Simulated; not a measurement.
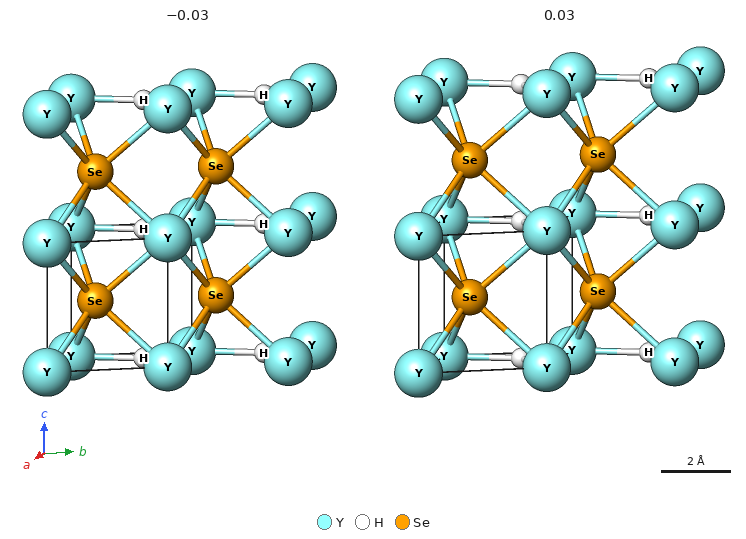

A crystal of YHSe (set up in P-6m2), under equal strain along all axes (cell held, atoms fixed by symmetry), with energies (extrapolated to zero smearing) counted from the relaxed crystal, which is the row at zero. The picture shows the first and the last member. Style: ball-and-stick. Shown: the cell of the calculation, repeated 1 × 2 × 2 with one cell outlined, slightly off an axis.

Computed with an electronic-structure code: DFT PBE, scalar-relativistic, plane waves, PAW. Set-up: plane-wave cutoff 420 eV; k-point mesh 9 × 9 × 8; occupations gaussian; smearing width 0.02 eV; no spin polarisation.

```json
{"strain": "−0.03", "energy (meV/atom)": "38.11", "a (Å)": "3.729", "c (Å)": "3.799"}
{"strain": "−0.02", "energy (meV/atom)": "?", "a (Å)": "?", "c (Å)": "?"}
{"strain": "−0.01", "energy (meV/atom)": "3.97", "a (Å)": "3.806", "c (Å)": "3.878"}
{"strain": "0.0", "energy (meV/atom)": "0.00", "a (Å)": "3.844", "c (Å)": "3.917"}
{"strain": "0.01", "energy (meV/atom)": "3.74", "a (Å)": "3.883", "c (Å)": "3.956"}
{"strain": "0.02", "energy (meV/atom)": "14.51", "a (Å)": "3.921", "c (Å)": "3.995"}
{"strain": "0.03", "energy (meV/atom)": "31.67", "a (Å)": "3.960", "c (Å)": "4.034"}
```

Fill in the missing row.

A parabola through three neighbouring rows (−0.03, −0.01, 0.0) gives, with Lagrange weights, (0.3333)(38.11) + (1.0000)(3.97) + (−0.3333)(0.00) = 16.67 meV/atom. The calculation gives 16.39 meV/atom (a = 3.767 Å, c = 3.839 Å). The estimate is 0.28 meV/atom too high. From the first member to the last: Se–Y 2.871 → 3.049 Å, H–Y 2.153 → 2.286 Å.

The whole series:

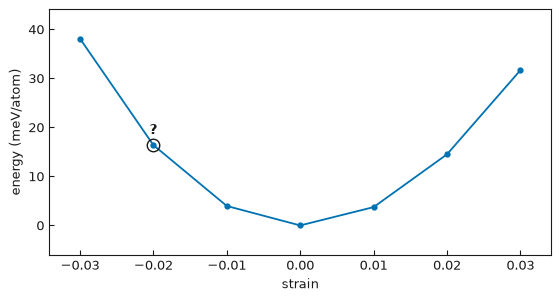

Timing: 7 of the runs behind this (PBE single point; inputs of 3 atoms) took 5.5 to 10 s of wall time each (median 7 s), on one thread (processor not recorded). The program was a development build.
